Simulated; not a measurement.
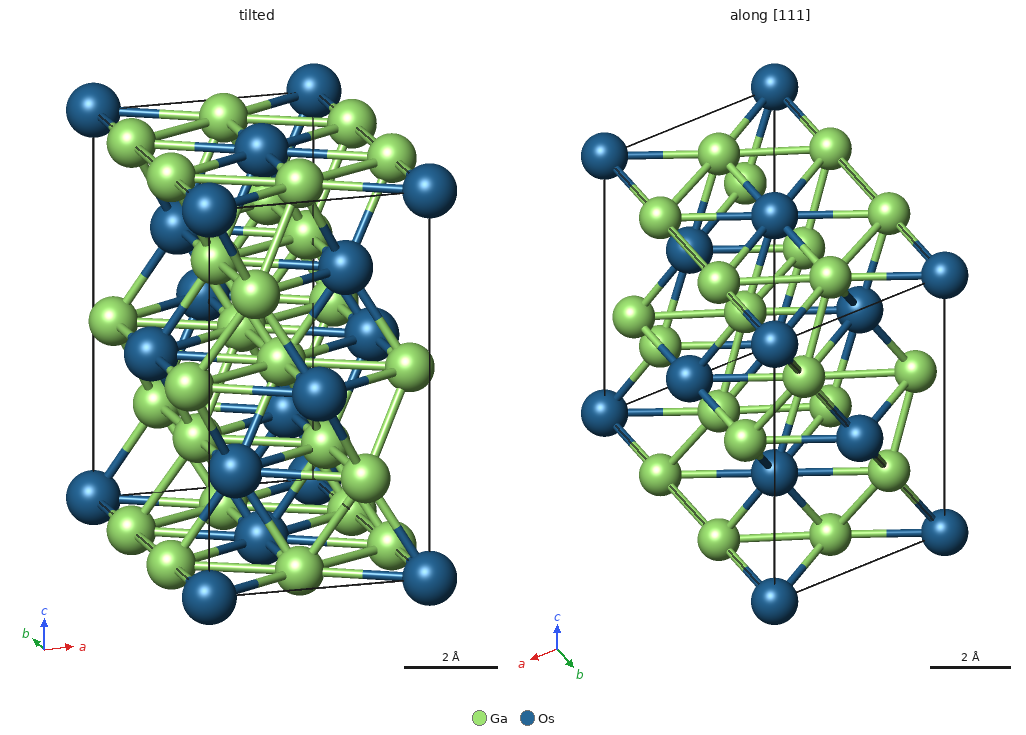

View slightly off an axis and along [111], drawn as a ball-and-stick model. Thin lines show the conventional unit cell, with boundary atoms drawn in all their periodic places.

Describe the crystal.

The solid is Ga₂Os. Space group: Fddd (No. 70). Lattice: face-centred orthorhombic. Content of the cell: 16 Ga, 8 Os (Z = 8). By contacts within bonding range, the coordination numbers are Ga 10 and Os 10.

Provenance: a structure listed in the Materials Project. The cell was then strained or its atoms displaced on purpose. The program was used for an electronic-structure calculation on it.

Timing: the PBE single point behind this (6 atoms in its input) needed 9.2 s on 4 threads of Arm Neoverse V1, with a peak memory of 0.62 GiB. The host was shared, so the time is rough. The program was a development build.
